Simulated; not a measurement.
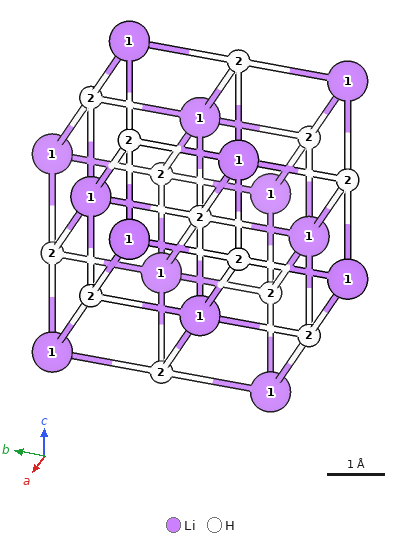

**Figure 1.** The structure as given in the input (ball-and-stick view of the cell 4 times as large as that of the calculation, set on its symmetry axes, seen at an oblique angle; atoms are numbered from 1 in the order of the input). An atom can appear more than once, as a periodic image. Near neighbours in the periodic cell (some may lie outside the picture): Li has 6 H at 2.03 Å; H has 6 Li at 2.03 Å.

## Band-structure calculation of LiH

LiH (Fm-3m, 2 atoms in the cell), computed with DFT, LDA, PAW with the program's default frozen-core files, scalar-relativistic, no spin polarisation.

The structure derives from an entry of the Crystallography Open Database. It belongs to a series of runs on one base structure; here: functional lda, PAW files. Figures and captions count atoms from 1; the log counts them from 0 in places.

**The input**
```yaml
crystal:
  lattice:
    - [0.0, 2.0325, 2.0325]
    - [2.0325, 0.0, 2.0325]
    - [2.0325, 2.0325, 0.0]
  atoms:
    - { symbol: Li, position: [0.0, 0.0, 0.0] }
    - { symbol: H, position: [0.5, 0.5, 0.5] }
kpoints:
  mp_grid: { grid: [11, 11, 11] }
  band_path:
    path:
      - [0.0, 0.0, 0.0]
      - [0.5, 0.0, 0.5]
      - [0.625, 0.25, 0.625]
      - [0.375, 0.375, 0.75]
      - [0.0, 0.0, 0.0]
      - [0.5, 0.5, 0.5]
      - [0.5, 0.25, 0.75]
      - [0.5, 0.0, 0.5]
    npoints: 5
scf:
  occupations: { method: fermi_dirac, width: 0.03 }
hamiltonian:
  xc: lda
  pseudopotentials: { kind: paw }
output:
  forces: true
  stress: true
  eigenvalues: true
  efg: { contact_densities: true }
  write_density: true
  write_potential: true
  elf: true
  volumetric_format: npy
```

Machine: 1 thread of AMD EPYC (Zen 5), 32 GiB of memory available, shared host.

Command:
```bash
dft run input.yaml --threads 1 --pin off --max-ram 2048MiB --backend cpu --events-out ev --progress --plain --runs-dir out
```

**Output**
```
Engine: dft, x86_64-unknown-linux-gnu
Pseudopotentials: kind: paw
Pseudopotential: Li, paw, valence charge 3, recommended cutoff 420 eV (normal), Li.paw
Pseudopotential: H, paw, valence charge 1, recommended cutoff 420 eV (normal), H.paw
Functional definition: SPW92
  exchange = slater_x
  correlation = pw_c
Crystal: 2 atoms, lattice volume = 16.793 Å³
Basis set: ecut = 420 eV, 331 PW (Γ)
Bands: 6, of which v1, the nominal top of the filled ones, is band 2 counted from 1 (1 counted from 0)
Symmetry: 48 space group operations
Space group: Fm-3m (ITA 225), of the structure as read, at distance tolerance 2.6e-5 Å
k-points: 56 of 1331
Non-local potential: Li, projectors of the file, l = 0: 3, l = 1: 2, l = 2: 1
Non-local potential: H, projectors of the file, l = 0: 2, l = 1: 1
PAW form: soft (Blöchl's): semilocal exchange-correlation on the pseudo side does not see the compensation charge
PAW one-centre angular grid: Li, 110 points (default); XC on 64 Gauss nodes
PAW one-centre angular grid: H, 110 points (default); XC on 64 Gauss nodes
Initial density: superposition of atomic densities (neutral atoms: chi_scale 0, normalization atom), corrected by the library's trained network
Initial wavefunctions: pseudopotential atomic-orbital guess
Functional: x = slater, c = lda
SCF iter   1: F=—  HF=-218.200098 eV  |F-HF|=—  |Δ(HF+E_count)|=         —  Δρ=1.22e-2  dr2=1.63e-2  ethr=1.77e-3  ⟨swp⟩=4.0  Hψ=2683  notcnv=0
preconditioner: auto → none  [insulator: Δε(μ)=2.708 eV  Ē_g=13.476 eV  σ=0.030 eV  W_gap=1.00  n_scr=0 (ndim 8)  ℏωp=12.8 eV  f_vac=0.000  D(μ)=0.00/eV (n_scr^D=0)  ε∞_Penn≈1.9]
SCF iter   2: F=—  HF=-218.191044 eV  |F-HF|=—  |Δ(HF+E_count)|=   9.05e-3  Δρ=4.12e-3  dr2=1.70e-3  ethr=4.08e-4  ⟨swp⟩=1.9  Hψ=870  notcnv=0
SCF iter   3: F=—  HF=-218.189723 eV  |F-HF|=—  |Δ(HF+E_count)|=   1.32e-3  Δρ=1.62e-4  dr2=2.09e-6  ethr=4.25e-5  ⟨swp⟩=2.3  Hψ=617  notcnv=0
SCF iter   4: F=—  HF=-218.189723 eV  |F-HF|=—  |Δ(HF+E_count)|=   1.10e-7  Δρ=1.85e-5  dr2=4.21e-8  ethr=5.22e-8  ⟨swp⟩=2.8  Hψ=442  notcnv=0
iter 5 did not close the SCF: its close was put off for the readings that it lacked (scf_convergence_deferred on its scf_iter line)
SCF iter   5: F=-218.189723 eV  HF=-218.189723 eV  |F-HF|=5.28e-11  |Δ(HF+E_count)|=   2.85e-8  Δρ=2.81e-6  dr2=1.01e-9  ethr=1.05e-9  ⟨swp⟩=1.1  Hψ=343  notcnv=0
SCF iter   6: F=-218.189723 eV  HF=-218.189723 eV  |F-HF|=1.71e-13  |Δ(HF+E_count)|=  7.14e-11  Δρ=8.57e-8  dr2=4.87e-13  ethr=2.53e-11  ⟨swp⟩=3.0  Hψ=1115  notcnv=0
SCF 1 converged in 6 iterations: F = -218.189723 eV  dr2 = 4.87e-13
  greatest PAW one-centre occupation: 1.000 electrons in one spin orbital (limit 2), on the Li atom at site 0 (counted from 0), in its partial waves of l = 0
```

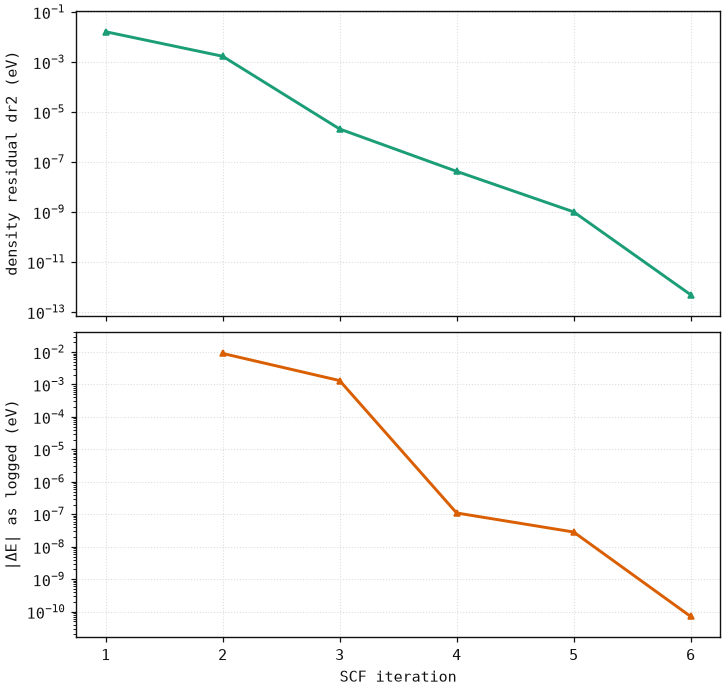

**Figure 2.** Convergence of the self-consistent field: density residual dr2 and size of the energy change against the SCF iteration. The residual falls at every step.

```
NSCF: frozen V_eff on 36 k-points
SCF converged after 6 iterations
Free energy (F): -218.189723 eV
Harris-Foulkes:  -218.189723 eV  (|F-HF|=1.71e-13)
Internal energy: -218.189723 eV  (E = F + TS)
E sigma→0 (E₀):  -218.189723 eV
Fermi energy:    1.877816 eV
--- Per-component energies (eV) ---
  E_band       = -89.542944
  E_kinetic    = 35.074561
  E_local      = -125.179828  (includes V_loc(G=0)·N_el)
  E_nonlocal   = -31.694932
  E_hartree    = 34.906829
  E_xc         = -19.563300
  E_vxc        = -25.518545  (∫ρ·V_xc dr)
  E_paw        = -18.945573  (= ΣΔE_a)
  E_vpaw       = -12.036912  (= ΣTr[D̂ρ^β])
  E_aug_tail   = -0.000950  (compensation charges beyond the density's cutoff)
  E_ewald      = -92.786530
  E_smearing   = -0.000000  (= −TS)
  E_closure    = -0.000000  (closes the sum)
  Σ components = -218.189723   (vs F -218.189723, Δ=0.00e0)
--- Forces (eV/Å), atoms counted from 1 ---
  atom   1  Li    -0.00000000    -0.00000000    -0.00000000
  atom   2  H      0.00000000    -0.00000000     0.00000000
  max |Σ_I F_I| component: 8.36e-31 eV/Å
--- Stress (GPa, compression-positive) ---
       -3.919632      -0.000000      -0.000000
       -0.000000      -3.919632      -0.000000
       -0.000000      -0.000000      -3.919632
  P = ⅓ Tr σ = -3.9196 GPa (-39.196 kbar)
--- PAW observables at the nuclei: V_zz in 10²¹ V/m², potentials from the cell's mean, atoms counted from 1 ---
  atom   1  Li V_zz =    -0.000000   η = 0.0000   by run symmetry: forbidden
            electrostatic potential = -161.649939 V   contact ρ = 91.329469 e/Å³
  atom   2  H  V_zz =    -0.000000   η = 0.0000   by run symmetry: forbidden
            electrostatic potential = -36.214276 V   contact ρ = 2.625385 e/Å³
--- Band table (eV; the first three rows and the last of 56) ---
  k-point 0: bands = ["-42.9649", "-4.9002", "16.0946", "17.4875", "17.4875", "17.4875"]
  k-point 1: bands = ["-42.9614", "-4.7574", "14.8000", "16.7985", "17.1779", "17.1779"]
  k-point 2: bands = ["-42.9519", "-4.3368", "11.9370", "15.7555", "16.6248", "16.6248"]
  k-point 55: bands = ["-42.9068", "0.1224", "5.0611", "5.9687", "11.7378", "17.1133"]
```

**File bands.tsv**
```
# k_distance	band_0	band_1	band_2	band_3	band_4	band_5
# fermi_ev = 1.877816
# lock_threshold_ev = 1e-6
# [0, 0, 0] at k_distance = 0.000000
# [0.5, 0, 0.5] at k_distance = 1.545679
# [0.625, 0.25, 0.625] at k_distance = 2.092159
# [0.375, 0.375, 0.75] at k_distance = 3.038690
# [0, 0, 0] at k_distance = 4.678131
# [0.5, 0.5, 0.5] at k_distance = 6.016728
# [0.5, 0.25, 0.75] at k_distance = 7.109688
# [0.5, 0, 0.5] at k_distance = 7.882528
# levels_relative_to = fermi_ev
# free_energy_ev = -218.189723
# largest_residual_norms_ev = 9.027e-5 4.368e-4 8.563e-4 5.099e-4 5.823e-4 6.832e-4
0.000000	-44.842740	-6.777998	14.216832	15.609726	15.609726	15.609726
0.309136	-44.837061	-6.545145	12.950542	14.065254	14.065254	16.350281
0.618272	-44.822304	-5.830201	10.381190	11.889067	11.889067	15.293278
0.927407	-44.804275	-4.597722	6.840695	10.206044	10.206044	13.487316
1.236543	-44.789868	-2.859401	3.373683	9.172784	9.172784	12.401147
1.545679	-44.784419	-1.377236	1.273844	8.825624	8.825624	12.038810
1.654975	-44.784402	-1.389613	1.318541	8.429606	8.869646	12.520493
1.764271	-44.784387	-1.431980	1.452366	7.644885	9.001653	13.469735
1.873567	-44.784456	-1.518529	1.675286	6.857778	9.221327	14.082392
1.982863	-44.784730	-1.668936	1.987163	6.207744	9.528237	14.163056
2.092159	-44.785354	-1.901491	2.387756	5.753777	9.921665	14.072809
2.281465	-44.785797	-2.053196	2.772368	5.340376	10.085521	14.373515
2.470772	-44.786100	-2.159293	3.312010	4.718989	10.142350	14.902739
2.660078	-44.786100	-2.159293	3.312010	4.718989	10.142350	14.902739
2.849384	-44.785797	-2.053196	2.772368	5.340376	10.085521	14.373515
3.038690	-44.785354	-1.901491	2.387756	5.753777	9.921665	14.072809
3.366578	-44.790801	-3.084699	4.118019	5.684946	11.605505	13.734586
3.694466	-44.803288	-4.540922	6.623392	7.143659	13.776391	13.937696
4.022354	-44.820752	-5.753087	9.538089	9.840936	14.335984	15.993001
4.350243	-44.836426	-6.518658	12.401275	13.472997	15.126042	15.873218
4.678131	-44.842740	-6.777998	14.216832	15.609726	15.609726	15.609726
4.945850	-44.838473	-6.605392	12.671083	14.818133	15.246413	15.246413
5.213569	-44.827292	-6.099417	9.458053	13.673095	14.647764	14.647764
5.481289	-44.813470	-5.317251	6.387068	12.675418	14.271229	14.271229
5.749008	-44.802283	-4.451547	4.080683	12.016658	14.190040	14.190040
6.016728	-44.798008	-4.013578	3.154499	11.788622	14.227234	14.227234
6.235320	-44.796681	-3.862871	3.185357	10.586843	13.245815	13.809258
6.453912	-44.793208	-3.423474	3.267472	8.214776	11.832753	14.000294
6.672504	-44.788912	-2.747614	3.371848	5.951355	10.713831	14.536595
6.891096	-44.785432	-1.996837	3.458809	4.212302	10.015826	15.129846
7.109688	-44.784104	-1.610681	3.492649	3.492649	9.779410	15.413431
7.264256	-44.784133	-1.589252	2.697203	4.457340	9.685271	15.367884
7.418824	-44.784212	-1.532544	2.075712	5.580446	9.441979	15.262967
7.573392	-44.784306	-1.460335	1.630615	6.832484	9.147504	14.746586
7.727960	-44.784384	-1.400375	1.363145	8.102509	8.913863	12.940670
7.882528	-44.784419	-1.377236	1.273844	8.825624	8.825624	12.038810
```

**File rho_z.tsv**
```
# z_ang	rho[e/angstrom^3]
# format = dft-planar-average/11
# lattice	0.000000000	2.032500000	2.032500000
# lattice	2.032500000	0.000000000	2.032500000
# lattice	2.032500000	2.032500000	0.000000000
# sites	2
# site	3	0.000000000	0.000000000	0.000000000
# site	1	2.032500000	2.032500000	2.032500000
0.000000	5.331343e-1
0.143719	4.813276e-1
0.287439	3.570159e-1
0.431158	2.281257e-1
0.574878	1.478539e-1
0.718597	1.243490e-1
0.862317	1.340510e-1
1.006036	1.550169e-1
1.149756	1.796166e-1
1.293475	2.021715e-1
1.437195	2.117720e-1
1.580914	2.021715e-1
1.724633	1.796166e-1
1.868353	1.550169e-1
2.012072	1.340510e-1
2.155792	1.243490e-1
2.299511	1.478539e-1
2.443231	2.281257e-1
2.586950	3.570159e-1
2.730670	4.813276e-1
```

**File v_z.tsv**
```
# z_ang	v_es[eV]	v_tot[eV]
# format = dft-planar-average/11
# xc	lda
# density_cutoff_ev	1680
# datasets	Li=:simpson_from_first_knot:soft	H=:simpson_from_first_knot:soft
# lattice	0.000000000	2.032500000	2.032500000
# lattice	2.032500000	0.000000000	2.032500000
# lattice	2.032500000	2.032500000	0.000000000
# sites	2
# site	3	0.000000000	0.000000000	0.000000000
# site	1	2.032500000	2.032500000	2.032500000
0.000000	-2.760000e0	-1.091414e1
0.143719	-2.495891e0	-1.062745e1
0.287439	-1.760295e0	-9.836089e0
0.431158	-7.398467e-1	-8.759651e0
0.574878	3.946148e-1	-7.612436e0
0.718597	1.438091e0	-6.636551e0
0.862317	2.187841e0	-6.045922e0
1.006036	2.208422e0	-6.247594e0
1.149756	1.614642e0	-7.066925e0
1.293475	9.998027e-1	-7.846835e0
1.437195	6.919998e-1	-8.214826e0
1.580914	9.998027e-1	-7.846835e0
1.724633	1.614642e0	-7.066925e0
1.868353	2.208422e0	-6.247594e0
2.012072	2.187841e0	-6.045922e0
2.155792	1.438091e0	-6.636551e0
2.299511	3.946148e-1	-7.612436e0
2.443231	-7.398467e-1	-8.759651e0
2.586950	-1.760295e0	-9.836089e0
2.730670	-2.495891e0	-1.062745e1
```

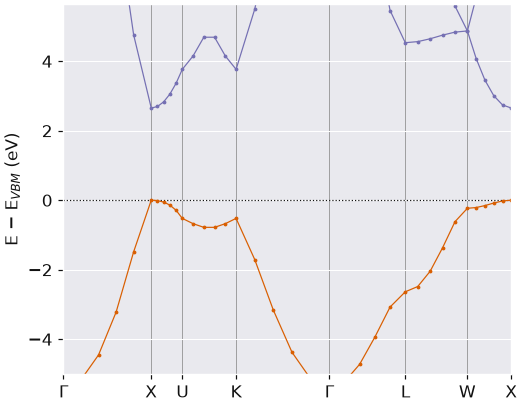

**Figure 3.** Band structure along Γ–X–U–K–Γ–L–W–X, with energies from the valence-band top. There is a gap of 2.65 eV on this path, direct, at X.

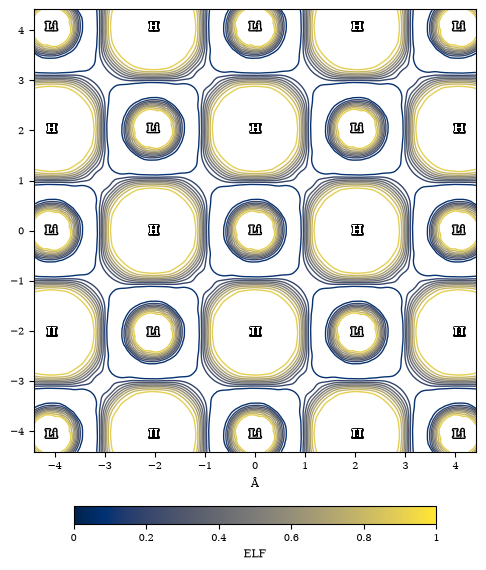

**Figure 4.** ELF on the (100) plane of the conventional cell. Atoms in the plane: Li and H. The strong features right at Li lie inside the PAW spheres (semicore, d or f shells) and say nothing about bonding. In a PAW calculation such maps are meaningful between the atoms, not at the nuclei.

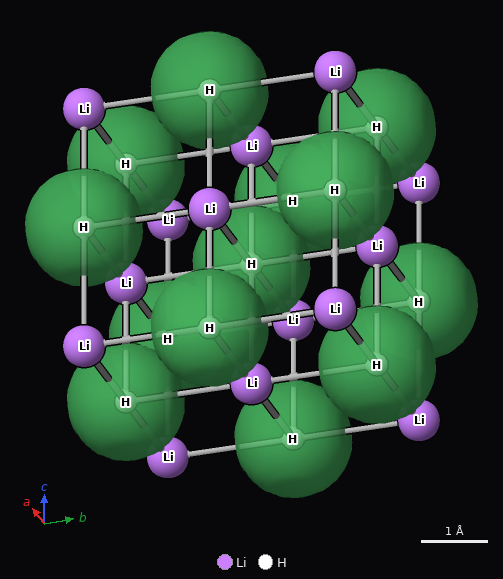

**Figure 5.** Isosurface of the ELF at 0.85 (green), seen at an oblique angle. Core shells and regions of very low density are left out. Sticks mark near contacts. The outline is the cell set on symmetry axes.

**Results in brief**

```csv
quantity,value
outcome,converged
space group (tolerance 0.01 Å),Fm-3m (225)
electrons treated,4
free energy,−218.1897 eV
Fermi energy,1.878 eV
gap on the k-point mesh,2.84 eV
pressure,−3.92 GPa
field gradient V_zz (10²¹ V/m²),zero at all sites
largest force (length of the vector),under 0.001 eV/Å
wall time,0.51 s
peak memory,0.34 GiB
```
